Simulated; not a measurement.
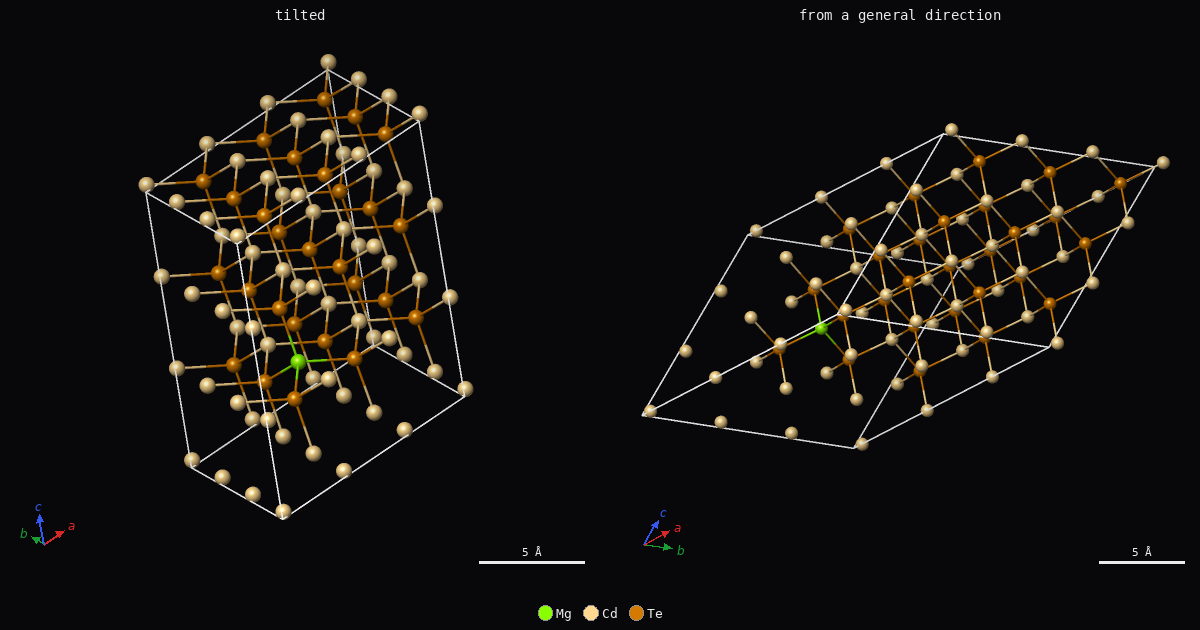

This ball-and-stick model is shown slightly off an axis and from a general direction. The frame is the supercell; atoms at its boundary are shown with their periodic copies. The host is CdTe, in a cell of 54 sites, and the cell is neutral.

Which defect is modelled here, and what are its neighbours?

Answer. Magnesium on a cadmium site (a substitutional impurity). It is bonded to four Te in a tetrahedral arrangement at about 2.8 Å.

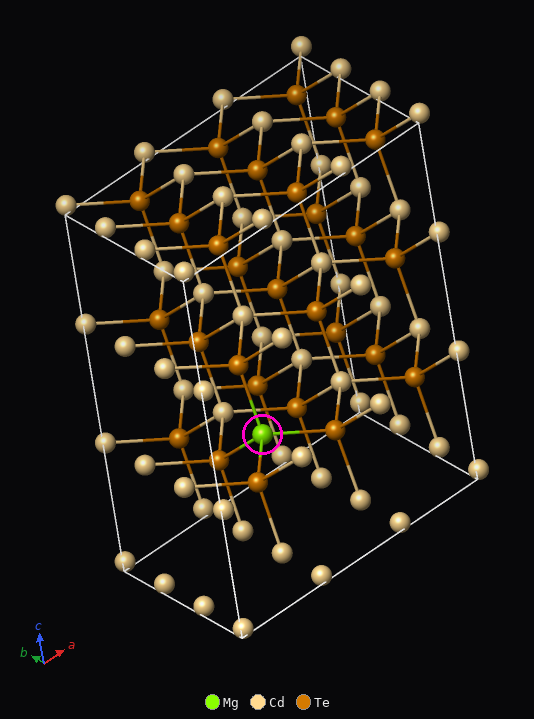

The same cell with a ring at the defect's site.

The atoms were relaxed in the host's cell with the program, DFT PBE, scalar-relativistic, plane waves, PAW.

Run time: the PBE relaxation behind this (54 atoms in its input) took 2.8 min of wall time on 8 threads of Arm Neoverse V2, with a peak memory of 12 GiB. The machine was shared with other jobs. The program was a development build.
